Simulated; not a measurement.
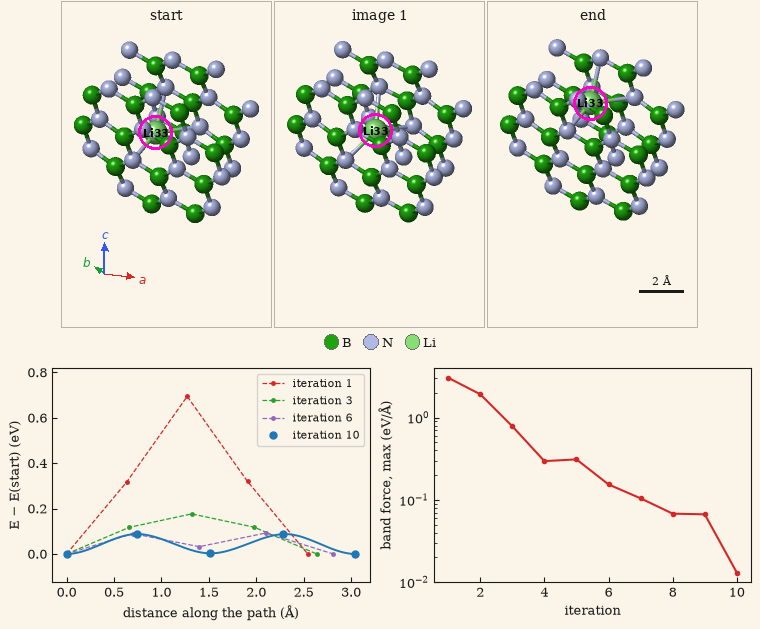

NEB run on a defect cell of composition LiB₁₆N₁₆ (cell charge +1) (33 atoms in the cell). Images are numbered from 0 (start) to 4 (end). The plot follows the band through its iterations. A ball-and-stick model of the atoms within 4.3 Å of the middle of the path, seen slightly off an axis. The moving atom is ringed, with any periodic copies. Bonds to atoms that aren't drawn are left out.

Computed with an electronic-structure code, DFT PBE+D3(BJ), scalar-relativistic, plane waves, PAW. Set-up: plane-wave cutoff 420 eV; k-point mesh 2 × 2 × 2; Gaussian smearing 0.02 eV; 3 movable images; climbing image.

**Judge this run.**

The run is converged, with reservations. The band converged in 10 iterations. The largest component of the band force went from 3.1 to 0.013 eV/Å. The climbing image converged on the top of the path. Its curvatures weren't checked. The first iteration put the highest image at 0.694 eV. The barrier is about 0.088 eV in both directions, with image 1 at the top; the ends have the same energy. The profile has 2 maxima (images 1, 3) with a dip at image 2 (0.003 eV), so the process runs in steps.

Limits of the set-up: the periodic images lie only 6.7 Å apart, so the values are limited by the cell's size; the cell is charged, on a uniform background, and energies carry no finite-size correction.

The run took 2.6 min on 4 threads of Arm Neoverse V1 (shared host), peak memory 1.2 GiB.
